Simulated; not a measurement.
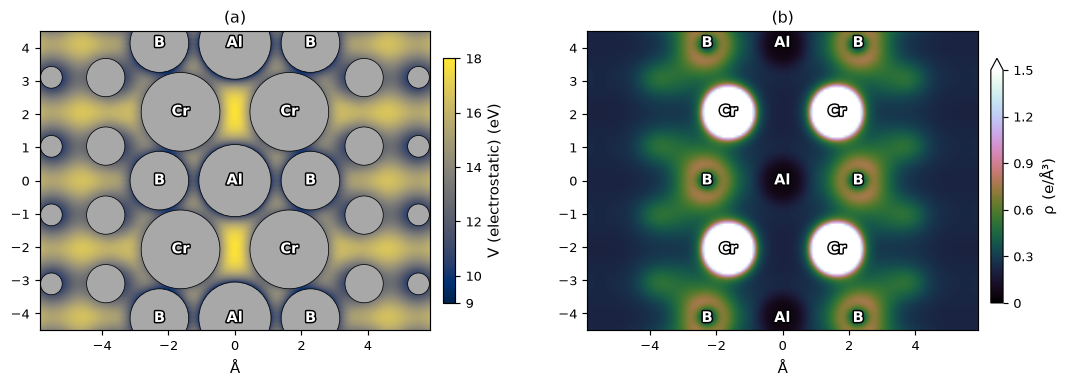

The picture shows: AlCr2B2. (a) electrostatic potential energy of an electron; (b) valence electron density on the (101̄) plane of the conventional cell. Grey discs cover the atomic cores in the potential map.

Space group Cmmm; started from the database_65 prototype, which need not be the ambient phase; computed without spin polarisation.

All numbers below come from DFT PBE, scalar-relativistic, plane waves, PAW.

Core electrons are frozen (PAW), and the valence fields are smoothed inside the atomic spheres.

```
Al Cr B
1.0
     2.92228    0.00000    0.00000
     0.00000   11.05050    0.00000
     0.00000    0.00000    2.93237
Al Cr B
2 4 4
Direct
  0.00000 0.50000 0.50000
  0.50000 0.00000 0.50000
  0.00000 0.14812 0.00000
  0.50000 0.64812 0.00000
  0.00000 0.85188 0.00000
  0.50000 0.35188 0.00000
  0.00000 0.29424 0.50000
  0.50000 0.79424 0.50000
  0.00000 0.70576 0.50000
  0.50000 0.20576 0.50000
```

> Describe what can be read from this map.

The plane passes through Al, Cr and B nuclei.
Cr–B (2.17 Å): ρ is about 0.5 e/Å³ halfway.
Al–B (2.27 Å): ρ is about 0.37 e/Å³ halfway.
Between the atoms the lowest density in this plane is 0.21 e/Å³.
Outside the cores the potential energy rises away from the atoms and is highest about 1.6 Å from the nearest atoms; its zero is arbitrary.

> Does the calculation make it a metal, or give it a gap?

It is metallic or semimetallic at this level of theory: no gap opens.

The PBE cell relaxation behind this (5 atoms in its input) took 2.6 min on one thread of Arm Neoverse V1, with a peak memory of 0.66 GiB. Command: `dft run input.yaml --threads 1 --pin off --max-ram 2560MiB --backend cpu --events-out ev --progress --plain --runs-dir out`. The host was shared with other jobs. The program was a development build.
